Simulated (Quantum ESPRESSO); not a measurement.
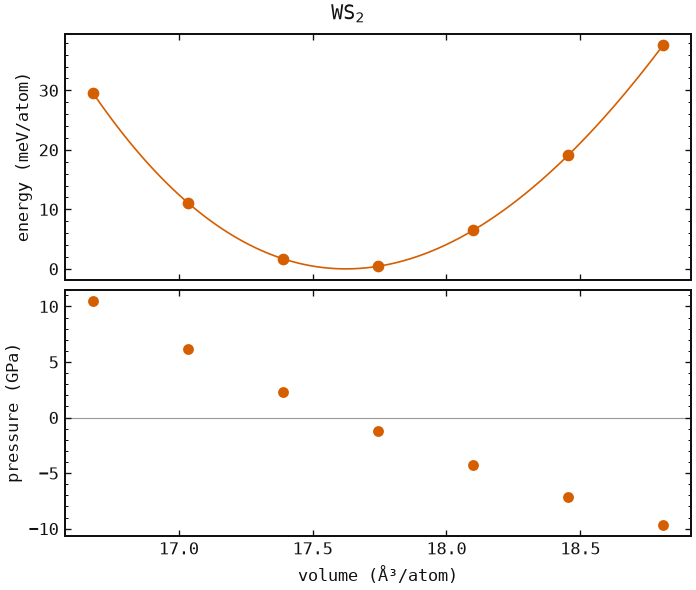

The picture above shows the energy and pressure against volume for WS₂, space group R3m (No. 160).

Structure:
```xyz
3
Lattice="1.5790 0.9116 6.1633 -1.5790 0.9116 6.1633 0.0000 -1.8233 6.1633" Properties=species:S:1:pos:R:3 pbc="T T T"
W     0.0000    0.0000    0.0000
S     0.0000    0.0000   10.7427
S     0.0000    0.0000   13.8730
```

How it was computed, with Quantum ESPRESSO 7.5: plane-wave DFT, no spin polarisation; energies at scaled volumes of the given cell, shape and fractions fixed, counted from the fit's minimum, third-order Birch-Murnaghan fit. Level: r2SCAN.

- k mesh: 4×4×4
- occupations: Fermi–Dirac
- smearing width: 0.05 eV
- potentials: SG15 PBE 1.2
- wave cutoff: 1020 eV
- density cutoff: 4082 eV

Tabulate the plotted points.

```json
{"volume (Å³/atom)": "16.68", "energy (meV/atom)": "29.54", "pressure (GPa)": "10.47"}
{"volume (Å³/atom)": "17.03", "energy (meV/atom)": "11.09", "pressure (GPa)": "6.16"}
{"volume (Å³/atom)": "17.39", "energy (meV/atom)": "1.70", "pressure (GPa)": "2.28"}
{"volume (Å³/atom)": "17.74", "energy (meV/atom)": "0.43", "pressure (GPa)": "-1.18"}
{"volume (Å³/atom)": "18.10", "energy (meV/atom)": "6.46", "pressure (GPa)": "-4.30"}
{"volume (Å³/atom)": "18.45", "energy (meV/atom)": "19.05", "pressure (GPa)": "-7.11"}
{"volume (Å³/atom)": "18.81", "energy (meV/atom)": "37.55", "pressure (GPa)": "-9.64"}
```

Keep in mind: coarse k mesh; potentials made for another functional; the atomic fractions, and in a volume scan the shape, are frozen while scaling, which makes layered, chain and framework solids too stiff.

Run time: the r2SCAN equation of state behind this (3 atoms in its input) took 33 min of wall time on 4 MPI ranks of Arm Neoverse V2. Launch command: `OMP_NUM_THREADS=1 mpirun -n 4 pw.x -nk 2 -in pw.in > pw.out`. The host was shared with other jobs.
